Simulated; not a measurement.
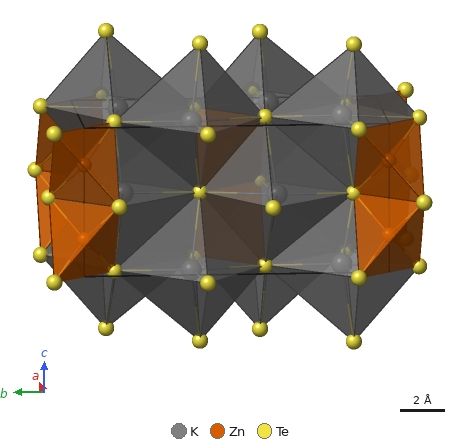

This is the input geometry for a relaxation of a crystal of K₂ZnTe₂ (built on the database structure type). The picture is a polyhedral view of the conventional cell (2 times the calculation's cell), seen from a free direction. Lengths and directions refer to the drawn axes.

All numbers below come from DFT, PBEsol, plane waves, PAW.

Input
```yaml
crystal:
  lattice:
    - [-3.6435214772, 7.0466275633, 3.4753976907]
    - [3.6435214772, -7.0466275633, 3.4753976907]
    - [3.6435214772, 7.0466275633, -3.4753976907]
  atoms:
    - { symbol: K, position: [0.85947023, 0.68349592, 0.54296615] }
    - { symbol: K, position: [0.14052977, 0.31650408, 0.45703385] }
    - { symbol: K, position: [0.64052977, 0.18349592, 0.82402569] }
    - { symbol: K, position: [0.35947023, 0.81650408, 0.17597431] }
    - { symbol: Zn, position: [0.75, 0.75, 0.0] }
    - { symbol: Zn, position: [0.25, 0.25, 0.0] }
    - { symbol: Te, position: [0.60690799, 0.69395513, 0.30086312] }
    - { symbol: Te, position: [0.39309201, 0.30604487, 0.69913688] }
    - { symbol: Te, position: [0.89309201, 0.19395513, 0.08704714] }
    - { symbol: Te, position: [0.10690799, 0.80604487, 0.91295286] }
kpoints:
  mp_grid: { grid: [4, 4, 4] }
hamiltonian:
  xc: pbesol
scf:
  occupations: { method: fermi_dirac, width: 0.03 }
relax:
  f_tol: 0.01
  cell: {}
  max_steps: 120
```

Command:
```bash
dft run input.yaml --threads 2 --pin off --max-ram 29491MiB --backend cpu --events-out ev --progress --plain --runs-dir out
```

Where does the relaxation end?

The energy falls by 23.3 meV per cell of the calculation in 3 accepted moves (4 points after the start). The largest force component goes from 0.09 to 0.0088 eV/Å. The pressure goes from −0.71 to 0.00 GPa. At 1 point the geometry stayed and the basis and grid were re-selected for the new cell (energy shift of 1.3 meV per cell of the calculation at most each time). The largest moves relative to the cell, 0.014 Å, are those of Te7, Te8, Te9 and Te10. Te8 goes along [1 −1 0]. Largest moves by element: Te 0.014 Å, K 0.009 Å. Zn stays in place. The drawn cell changes as follows: a 7.287 → 7.213 Å (−1.0 %), b 14.093 → 13.927 Å (−1.2 %), c 6.951 → 6.891 Å (−0.9 %); the volume changes by −3.0 %. Near-neighbour distances that change, for instance: K1–Te7 3.560 → 3.514 Å, K1–Te9 3.750 → 3.704 Å, K1–Te10 3.600 → 3.563 Å, K1–Te8 3.619 → 3.587 Å. The space group stays Ibam (No. 72). The run took 56 s on 2 threads of AMD EPYC 7R13 Processor (Zen 3) (shared host), peak memory 1.1 GiB.

The end point in the same view:

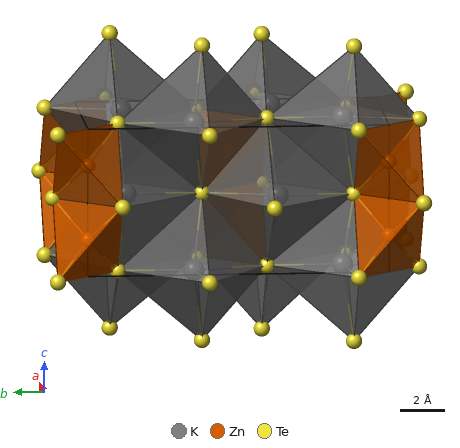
